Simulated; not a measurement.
## Run report: Ti, geometry relaxation

The run: geometry relaxation of Ti (Fm-3m, 1 atom in the cell). Method and program: DFT, PBEsol, plane waves, PAW, no spin polarisation.

The structure derives from an entry of the Crystallography Open Database. Figures and captions count atoms from 1; the log counts them from 0 in places.

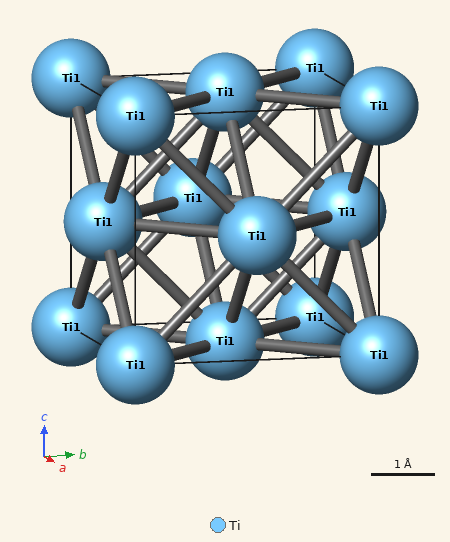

**Figure 1.** The structure as given in the input (ball-and-stick view of the cell 4 times as large as that of the calculation, set on its symmetry axes, seen slightly off an axis; atoms are numbered from 1 in the order of the input). An atom can appear more than once, as a periodic image.

### Input
```yaml
crystal:
  lattice:
    - [0.0, 2.03, 2.03]
    - [2.03, 0.0, 2.03]
    - [2.03, 2.03, 0.0]
  atoms:
    - { symbol: Ti, position: [0.0, 0.0, 0.0] }
kpoints:
  mp_grid: { grid: [18, 18, 18], shift: [0.5, 0.5, 0.5] }
hamiltonian:
  xc: pbesol
scf:
  occupations: { method: gaussian, width: 0.1 }
  lower_state_search: "off"
output:
  forces: true
  eigenvalues: true
  stress: true
relax:
  adjacent_minimum: "off"
  f_tol: 0.005
  max_steps: 80
  cell: { stress_tol: 0.05 }
```

Run as:
```bash
dft run input.yaml --threads 2 --pin off --max-ram 5120MiB --backend cpu --events-out ev --progress --plain --runs-dir out
```

### Log
```
Warning: crystal.symmetry: narrowed to the stabiliser of the k-point mesh — unitary ops 48 → 12; excluded 36 operations that carry a point of the 18×18×18 mesh (shift [0.5, 0.5, 0.5]) off the mesh (the run samples exactly the mesh kpoints.mp_grid names, as under crystal.symmetry.detect: false, and its converged state has the mesh's symmetry, not the crystal's; ε∞, the Born charges and the force constants of a linear response (`dielectric:` by the response, `phonons.method: dfpt`) are averaged over those of the crystal's operations that the state keeps within a tolerance, where `mesh_tensors`, `unaveraged_element` or `gamma_mean_max_change_ev_ang2` stands beside them; a row that `dielectric.field_direction` solves alone is averaged likewise, with nothing beside; a Γ-centred mesh of equal divisions is mapped onto itself by every operation and keeps the whole group, as does a half-shifted one under kpoints.further_shifts: images)
Engine: dft, x86_64-unknown-linux-gnu
Pseudopotentials: kind: paw
Pseudopotential: Ti, paw, valence charge 12, recommended cutoff 420 eV (normal), Ti.paw
Functional definition: PBEsol
  exchange = pbesol_x
  correlation = pbesol_c
Crystal: 1 atoms, lattice volume = 16.731 Å³
Basis set: ecut = 420 eV, 331 PW (Γ), exchange–correlation on 40×40×40 points (8 copies of the dense FFT grid, shifted against one another)
Bands: 10, of which v1, the nominal top of the filled ones, is band 6 counted from 1 (5 counted from 0)
Symmetry: 12 space group operations
k-points: 570 of 5832
Non-local potential: Ti, projectors of the file, l = 0: 3, l = 1: 2, l = 2: 3, l = 3: 1
PAW form: soft (Blöchl's): semilocal exchange-correlation on the pseudo side does not see the compensation charge
PAW frozen core: Ti, regenerated for the run's functional, and the local potential with it (the file was generated under x = pbe(κ = 0.804, μ = 0.2195149727645171), c = pbe(β = 0.06672455060314922))
PAW one-centre angular grid: Ti, 590 points (default); XC on 64 Gauss nodes
Initial density: superposition of atomic densities (neutral atoms: chi_scale 0, normalization atom), corrected by the library's trained network
Initial wavefunctions: pseudopotential atomic-orbital guess
Functional: x = pbesol(κ = 0.804, μ = 0.12345679012345678), c = pbesol(β = 0.046)
SCF iter   1: F=—  HF=-2473.846382 eV  |F-HF|=—  |Δ(HF+E_count)|=         —  Δρ=6.79e-3  dr2=5.67e-3  ethr=1.77e-3  ⟨swp⟩=4.3  Hψ=29765  notcnv=0
preconditioner: auto → none  [metal: Δε(μ)=0.008 eV  Ē_g=4.324 eV  σ=0.100 eV  W_gap=0.05  n_scr=0 (ndim 8)  ℏωp=18.2 eV  f_vac=0.000  D(μ)=1.69/eV (n_scr^D=14)]
SCF iter   2: F=—  HF=-2473.844531 eV  |F-HF|=—  |Δ(HF+E_count)|=   1.85e-3  Δρ=2.09e-3  dr2=4.24e-4  ethr=4.72e-5  ⟨swp⟩=3.0  Hψ=15759  notcnv=0  defer=17
SCF iter   3: F=—  HF=-2473.844428 eV  |F-HF|=—  |Δ(HF+E_count)|=   1.03e-4  Δρ=1.00e-3  dr2=4.15e-5  ethr=3.54e-6  ⟨swp⟩=2.9  Hψ=9277  notcnv=0  defer=17
SCF iter   4: F=—  HF=-2473.844448 eV  |F-HF|=—  |Δ(HF+E_count)|=   2.02e-5  Δρ=8.27e-5  dr2=4.07e-7  ethr=3.46e-7  ⟨swp⟩=1.0  Hψ=5683  notcnv=0  defer=17
iter 5 did not close the SCF: its close was put off for the readings that it lacked (scf_convergence_deferred on its scf_iter line)
SCF iter   5: F=-2473.844448 eV  HF=-2473.844448 eV  |F-HF|=1.70e-9  |Δ(HF+E_count)|=   8.83e-8  Δρ=5.64e-6  dr2=3.87e-9  ethr=3.39e-9  ⟨swp⟩=2.0  Hψ=6531  notcnv=0  defer=17
SCF iter   6: F=-2473.844448 eV  HF=-2473.844448 eV  |F-HF|=5.00e-12  |Δ(HF+E_count)|=  3.67e-10  Δρ=5.59e-7  dr2=2.33e-11  ethr=3.22e-11  ⟨swp⟩=1.6  Hψ=16965  notcnv=0
SCF 1 converged in 6 iterations: F = -2473.844448 eV  dr2 = 2.33e-11
  greatest PAW one-centre occupation: 0.999 electrons in one spin orbital (limit 2), on the Ti atom at site 0 (counted from 0), in its partial waves of l = 0
relax step   1: F+E_penalty+E_count = -2473.84444847 eV  Δ(F+E_penalty+E_count) = +0.000e0 eV  max|allowed force component| = 0.000e0 eV/Å  Δτ_max = 0.0000 Å  P = -0.346 GPa  Ω = 16.731 Å³  (6 SCF iters, dr2 threshold 1.00e-7 eV, accepted)
Crystal: 1 atoms, lattice volume = 16.642 Å³
Initial density: handed on by an earlier stage of this run
Initial wavefunctions: those handed on with the density
iter 1 solved again at ethr=2.92e-8 eV; its pass at ethr=3.10e-3 eV (dr2=3.51e-6 eV) is discarded
SCF iter   1: F=—  HF=-2473.844478 eV  |F-HF|=—  |Δ(HF+E_count)|=         —  Δρ=1.62e-4  dr2=4.49e-6  ethr=2.92e-8  ⟨swp⟩=2.0  Hψ=38385  notcnv=0
preconditioner: auto → none  [metal: Δε(μ)=0.018 eV  Ē_g=4.311 eV  σ=0.100 eV  W_gap=0.10  n_scr=0 (ndim 8)  ℏωp=18.2 eV  f_vac=0.000  D(μ)=1.68/eV (n_scr^D=14)]
SCF iter   2: F=—  HF=-2473.844479 eV  |F-HF|=—  |Δ(HF+E_count)|=   5.11e-7  Δρ=8.68e-5  dr2=6.20e-7  ethr=2.92e-8  ⟨swp⟩=2.1  Hψ=8269  notcnv=0
SCF iter   3: F=—  HF=-2473.844479 eV  |F-HF|=—  |Δ(HF+E_count)|=   2.84e-7  Δρ=2.82e-5  dr2=4.36e-8  ethr=8.33e-10  ⟨swp⟩=5.0  Hψ=25940  notcnv=0
SCF iter   4: F=-2473.844479 eV  HF=-2473.844479 eV  |F-HF|=1.78e-9  |Δ(HF+E_count)|=   2.35e-7  Δρ=4.15e-6  dr2=2.04e-9  ethr=3.64e-10  ⟨swp⟩=4.9  Hψ=24734  notcnv=0
SCF 2 converged in 4 iterations: F = -2473.844479 eV  dr2 = 2.04e-9
relax step   2: F+E_penalty+E_count = -2473.84447918 eV  Δ(F+E_penalty+E_count) = -3.070e-5 eV  max|allowed force component| = 0.000e0 eV/Å  Δτ_max = 0.0000 Å  P = +0.260 GPa  Ω = 16.642 Å³  energy of the carried Pulay correction = +5.708e-6 eV  (4 SCF iters, dr2 threshold 1.00e-7 eV, accepted)
Crystal: 1 atoms, lattice volume = 16.680 Å³
iter 1 solved again at ethr=5.59e-9 eV; its pass at ethr=3.10e-3 eV (dr2=6.71e-7 eV) is discarded
SCF iter   1: F=—  HF=-2473.844507 eV  |F-HF|=—  |Δ(HF+E_count)|=         —  Δρ=7.02e-5  dr2=8.76e-7  ethr=5.59e-9  ⟨swp⟩=2.0  Hψ=36996  notcnv=0
preconditioner: auto → none  [metal: Δε(μ)=0.018 eV  Ē_g=4.300 eV  σ=0.100 eV  W_gap=0.10  n_scr=0 (ndim 8)  ℏωp=18.2 eV  f_vac=0.000  D(μ)=1.69/eV (n_scr^D=14)]
SCF iter   2: F=—  HF=-2473.844507 eV  |F-HF|=—  |Δ(HF+E_count)|=   2.44e-7  Δρ=3.67e-5  dr2=1.12e-7  ethr=5.59e-9  ⟨swp⟩=2.1  Hψ=8322  notcnv=0
SCF iter   3: F=-2473.844507 eV  HF=-2473.844507 eV  |F-HF|=3.71e-8  |Δ(HF+E_count)|=   3.62e-8  Δρ=1.22e-5  dr2=8.26e-9  ethr=8.33e-10  ⟨swp⟩=4.9  Hψ=24761  notcnv=0
SCF 3 converged in 3 iterations: F = -2473.844507 eV  dr2 = 8.26e-9
relax step   3: F+E_penalty+E_count = -2473.84450733 eV  Δ(F+E_penalty+E_count) = -2.815e-5 eV  max|allowed force component| = 0.000e0 eV/Å  Δτ_max = 0.0000 Å  P = -0.001 GPa  Ω = 16.680 Å³  energy of the carried Pulay correction = +3.266e-6 eV  (3 SCF iters, dr2 threshold 1.00e-7 eV, accepted)
Initial wavefunctions: pseudopotential atomic-orbital guess (no wavefunctions were taken with the density)
iter 1 solved again at ethr=2.44e-8 eV; its pass at ethr=3.10e-3 eV (dr2=2.93e-6 eV) is discarded
SCF iter   1: F=—  HF=-2473.844504 eV  |F-HF|=—  |Δ(HF+E_count)|=         —  Δρ=1.18e-5  dr2=7.87e-9  ethr=2.44e-8  ⟨swp⟩=2.2  Hψ=43044  notcnv=0
SCF iter   2: F=—  HF=-2473.844505 eV  |F-HF|=—  |Δ(HF+E_count)|=   2.18e-7  Δρ=6.17e-6  dr2=2.20e-9  ethr=6.56e-11  ⟨swp⟩=2.1  Hψ=7195  notcnv=0
SCF iter   3: F=—  HF=-2473.844505 eV  |F-HF|=—  |Δ(HF+E_count)|=   1.14e-8  Δρ=3.36e-6  dr2=1.64e-9  ethr=1.83e-11  ⟨swp⟩=2.0  Hψ=9066  notcnv=0
SCF iter   4: F=—  HF=-2473.844505 eV  |F-HF|=—  |Δ(HF+E_count)|=  6.33e-10  Δρ=3.36e-7  dr2=1.79e-11  ethr=1.37e-11  ⟨swp⟩=2.1  Hψ=8305  notcnv=0
SCF iter   5: F=-2473.844505 eV  HF=-2473.844505 eV  |F-HF|=4.55e-13  |Δ(HF+E_count)|=  5.91e-12  Δρ=4.86e-8  dr2=3.96e-13  ethr=1.00e-12  ⟨swp⟩=4.4  Hψ=18614  notcnv=0
SCF 4 converged in 5 iterations: F = -2473.844505 eV  dr2 = 3.96e-13
relax step   4: F+E_penalty+E_count = -2473.84450464 eV  Δ(F+E_penalty+E_count) = +2.684e-6 eV  max|allowed force component| = 0.000e0 eV/Å  Δτ_max = 0.0000 Å  P = -0.001 GPa  Ω = 16.680 Å³  stress off target by 7.82e-3 GPa  SCF on the basis re-selected at this cell (its energy is not comparable with the rows above)  (5 SCF iters)
```

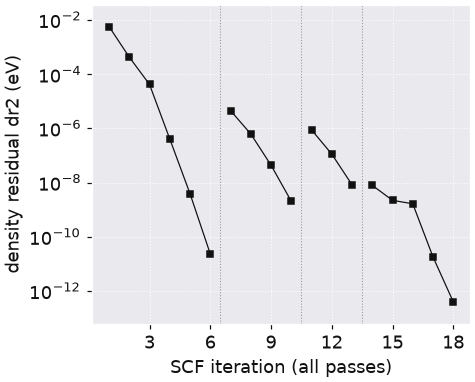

**Figure 2.** Convergence of the self-consistent field: density residual dr2 against the SCF iteration. The dotted lines part the SCF passes of the relaxation: geometry steps, rejected trials and re-solves on a re-selected basis. The passes take 6, 4, 3 and 5 iterations.

```
basis re-selected at this cell: Δ(F+E_penalty+E_count) = +2.684e-6 eV, ΔP = +0.001 GPa vs the last step (what re-selecting the basis moved, of the pressure what is left beyond the Pulay correction that the steps carried, after the strain that the cell walked since its last selection, with what the two solves' SCF thresholds leave and, on support functions, any second-order correction that the steps lacked; it is no measure of the basis error at this ecutwfc). This SCF's stress stands 7.82e-3 GPa from its target on what of the cell is left free (relax.cell.stress_tol is 5.00e-2 GPa) and its largest allowed force component is 0.00e0 eV/Å (relax.f_tol is 5.00e-3 eV/Å): within both
SCF converged after 5 iterations
Free energy (F): -2473.844505 eV
Harris-Foulkes:  -2473.844505 eV  (|F-HF|=4.55e-13)
Internal energy: -2473.836071 eV  (E = F + TS)
E sigma→0 (E₀):  -2473.840288 eV
Entropy (-TS):   -0.008434 eV (-8.434 meV/atom)
Fermi energy:    13.785191 eV
--- Per-component energies (eV) ---
  E_band       = -149.184158
  E_kinetic    = 273.278644
  E_local      = -791.003705  (includes V_loc(G=0)·N_el)
  E_nonlocal   = 9.517002
  E_hartree    = 325.802703
  E_xc         = -96.937815
  E_vxc        = -121.823159  (∫ρ·V_xc dr)
  E_paw        = -1022.642179  (= ΣΔE_a)
  E_vpaw       = -170.758477  (= ΣTr[D̂ρ^β])
  E_aug_tail   = 0.000110  (compensation charges beyond the density's cutoff)
  E_ewald      = -1171.990214
  E_core_change = 0.139384  (= ΣΔE_core)
  E_smearing   = -0.008434  (= −TS)
  E_closure    = 0.000000  (closes the sum)
  Σ components = -2473.844505   (vs F -2473.844505, Δ=0.00e0)
--- Forces (eV/Å), atoms counted from 1 ---
  atom   1  Ti    -0.00000000     0.00000000     0.00000000
  max |Σ_I F_I| component: 1.44e-32 eV/Å
--- Stress (GPa, compression-positive) ---
       -0.000656      -0.003581      -0.003581
       -0.003581      -0.000656      -0.003581
       -0.003581      -0.003581      -0.000656
  P = ⅓ Tr σ = -0.0007 GPa (-0.007 kbar)
--- Band table (eV; the first three rows and the last of 570) ---
  k-point 0: bands = ["-42.5790", "-18.5064", "-18.5014", "-18.5014", "7.6453", "14.6755", "14.6990", "14.6990", "16.4074", "16.4074"]
  k-point 1: bands = ["-42.5732", "-18.5371", "-18.5091", "-18.5034", "7.7833", "14.5829", "14.7466", "14.7589", "16.3399", "16.4086"]
  k-point 2: bands = ["-42.5592", "-18.6130", "-18.5208", "-18.5111", "8.1186", "14.3879", "14.8556", "14.8644", "16.2475", "16.3859"]
  k-point 569: bands = ["-42.4298", "-19.2696", "-18.6168", "-18.6031", "11.1818", "14.2297", "14.6182", "14.6445", "17.5406", "17.7683"]
--- Relaxed structure (3 steps of the walk, 3 accepted, 1 SCFs on fresh bases) ---
  F+E_penalty+E_count = -2473.84450464 eV   max|allowed force component| = 0.000e0 eV/Å   (the final SCF, on the basis selected at the relaxed cell)
  cell:  # Å, volume = 16.6801 Å³
    - [-0.0004042270722022099, 2.0277448342226574, 2.0277448342226574]
    - [2.0277448342226574, -0.0004042270722022096, 2.0277448342226574]
    - [2.0277448342226574, 2.0277448342226574, -0.00040422707220220976]
  atoms:
    - { symbol: Ti, position: [0.0, 0.0, 0.0] }
```

### Trajectory as extended XYZ (Å, eV, eV/Å), 4 frames, from step=1 to step=4
```
1
Lattice="0.0000 2.0300 2.0300 2.0300 0.0000 2.0300 2.0300 2.0300 0.0000" Properties=species:S:1:pos:R:3:forces:R:3 step=1 energy=-2473.84445 pressure_GPa=-0.35
Ti    0.0000    0.0000    0.0000    0.0000   0.0000   0.0000
1
Lattice="-0.0004 2.0262 2.0262 2.0262 -0.0004 2.0262 2.0262 2.0262 -0.0004" Properties=species:S:1:pos:R:3:forces:R:3 step=2 energy=-2473.84448 pressure_GPa=0.26
Ti    0.0000    0.0000    0.0000    0.0000   0.0000   0.0000
1
Lattice="-0.0004 2.0277 2.0277 2.0277 -0.0004 2.0277 2.0277 2.0277 -0.0004" Properties=species:S:1:pos:R:3:forces:R:3 step=3 energy=-2473.84451 pressure_GPa=-0.00
Ti    0.0000    0.0000    0.0000    0.0000   0.0000   0.0000
1
Lattice="-0.0004 2.0277 2.0277 2.0277 -0.0004 2.0277 2.0277 2.0277 -0.0004" Properties=species:S:1:pos:R:3:forces:R:3 step=4 energy=-2473.84451 pressure_GPa=-0.00
Ti    0.0000    0.0000    0.0000    0.0000   0.0000   0.0000
```

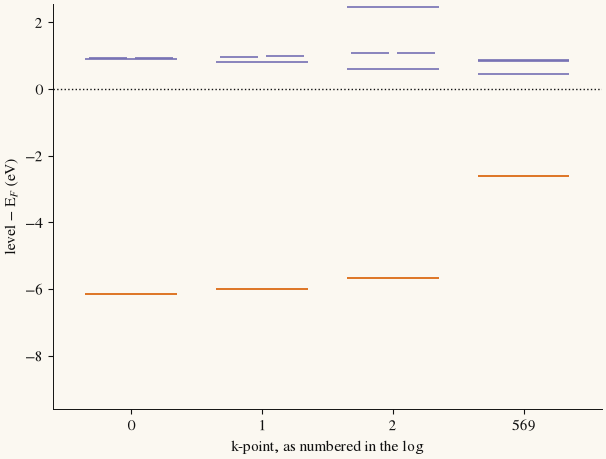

**Figure 3.** Kohn–Sham levels near the Fermi level (dotted) at the few k-points that the log prints; levels within 0.02 eV of each other stand side by side. The system is metallic on the full mesh.

### Results in brief

```json
{"quantity": "outcome", "value": "converged"}
{"quantity": "space group (tolerance 0.01 Å)", "value": "Fm-3m (225)"}
{"quantity": "electrons treated", "value": "12"}
{"quantity": "free energy", "value": "−2473.8445 eV"}
{"quantity": "Fermi energy", "value": "13.785 eV"}
{"quantity": "gap on the k-point mesh", "value": "none (metallic)"}
{"quantity": "pressure", "value": "0.00 GPa"}
{"quantity": "final volume", "value": "16.68 Å³"}
{"quantity": "largest force (length of the vector) at the end", "value": "under 0.001 eV/Å"}
{"quantity": "final cell", "value": "a = 2.868 Å, b = 2.868 Å, c = 2.868 Å, α = 60.01°, β = 60.01°, γ = 60.01°"}
{"quantity": "hardware", "value": "2 threads of AMD EPYC (Zen 5), 32 GiB of memory available, shared host"}
{"quantity": "wall time", "value": "4.4 s (CPU time 8.4 s)"}
{"quantity": "peak memory", "value": "0.48 GiB"}
```

### Notes

Settings noted for this run: kpoints.mp_grid.shift set to [0.5, 0.5, 0.5]; scf.lower_state_search set to off; basis.ecutwfc removed. Warnings of the run: the k-point mesh lowers the symmetry that the run can use.
